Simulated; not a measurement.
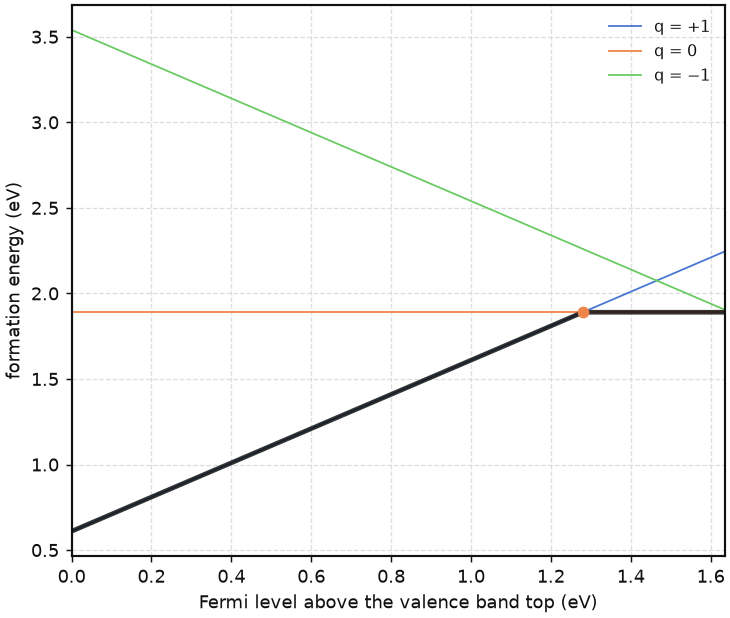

How it was computed, with an electronic-structure code: charge states of a point defect in a periodic supercell, each relaxed, energies over the elements' standard states with the Fermi level at the host's valence band top, point-charge and potential alignment terms added, no band filling term, levels over that top; plane waves with PAW datasets; energies extrapolated to zero smearing. Level: PBE, allowed.

```csv
setting,value
host atoms in supercell,39
wave cutoff,420 eV
k mesh,2×2×2
occupations,Gaussian
smearing width,0.01 eV
k shift,"(0.5, 0.5, 0.5) (mesh steps)"
start displacement,0.05 Å
defect kind,substitution
removed element,W
added element,Re
defect place,"(0.0007, 0.0007, 0.0007) (fraction of the host cell vector)"
host gap,1.635 eV
static dielectric xx yy zz,"(11.59, 11.59, 3.21)"
```

Cell as given: a = 7.698 Å, b = 7.698 Å, c = 7.698 Å, α = 23.90°, β = 23.90°, γ = 23.90°; 3 atoms.

Figure. Formation energy of each charge state against the Fermi level for substitution (removed W, added Re) in WS₂. The thick line follows the lowest charge state; the axis spans the host's computed gap.

The stable charge changes at 1.28 eV (+1/0) above the valence band top. The lowest state is +1 at the valence band top, +1 at mid-gap and 0 at the conduction band bottom, 1.64 eV higher. With the Fermi level at mid-gap the formation energy is 1.4 eV against the elements' standard states.

Caveats: a crossing between the sampled k points may be missed; charged cell in a neutralising background; coarse k mesh; random start near the defect, other minima possible; small supercell; starting moments lost.

Wall time of the runs with 39 atoms in the input: PBE single point, 8.5 s on 4 threads of Intel Xeon 6975P-C (Granite Rapids); PBE relaxation (3 runs), 2.2 to 3.2 min each on 4 threads of AMD EPYC 9R45 (Zen 5). Launch command: `dft run input.yaml --threads 4 --pin off --max-ram 10240MiB --backend cpu --events-out ev --progress --plain --runs-dir out`. The times give a sense of scale, and aren't a controlled comparison. The machines were shared with other jobs. The program was a development build.
